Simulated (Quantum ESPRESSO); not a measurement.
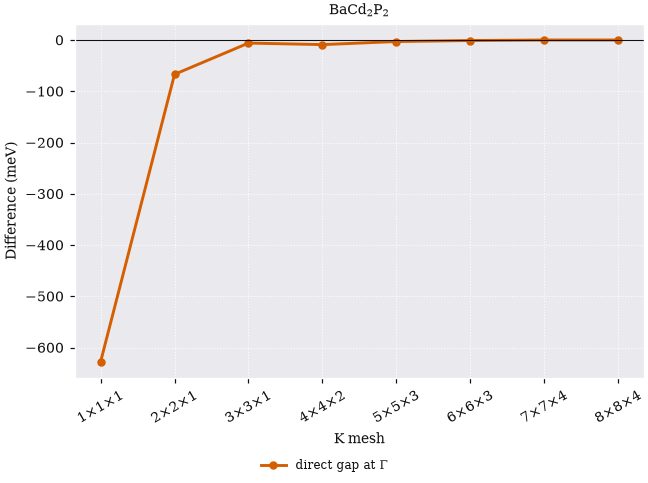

Gaps of BaCd2P2, space group P-3m1, 5 atoms in the cell (a = 4.437 Å, c = 7.615 Å (hexagonal axes)) as the k mesh is raised, all else fixed. The plot shows differences from the last run. Method: PBE, SPMS 1.0 PBE, no spin polarisation, no spin-orbit coupling, 952 eV cutoff, Gaussian smearing of 0.05 eV (Quantum ESPRESSO 7.5).

How well are these gaps converged with the k mesh?

Answer. The direct gap at Γ starts −628 meV from the last run and stays within 10 meV of it from 3×3×1 on.

| k mesh | direct gap at Γ (eV) |
| --- | --- |
| 1×1×1 | 0.116 |
| 2×2×1 | 0.677 |
| 3×3×1 | 0.738 |
| 4×4×2 | 0.735 |
| 5×5×3 | 0.741 |
| 6×6×3 | 0.743 |
| 7×7×4 | 0.744 |
| 8×8×4 | 0.744 |

LDA, GGA and most meta-GGA functionals understate gaps. The cell comes from a database of computed structures, and whether it is the stable form of this composition wasn't checked.

Run times: 8 timed runs behind this (PBE single point; inputs of 5 atoms) needed 10 s to 3.4 min of wall time each (median 60 s), on one thread of Arm Neoverse V2. Launch command: `OMP_NUM_THREADS=1 pw.x -in pw.in > pw.out`. The hosts were shared, so the times are rough.
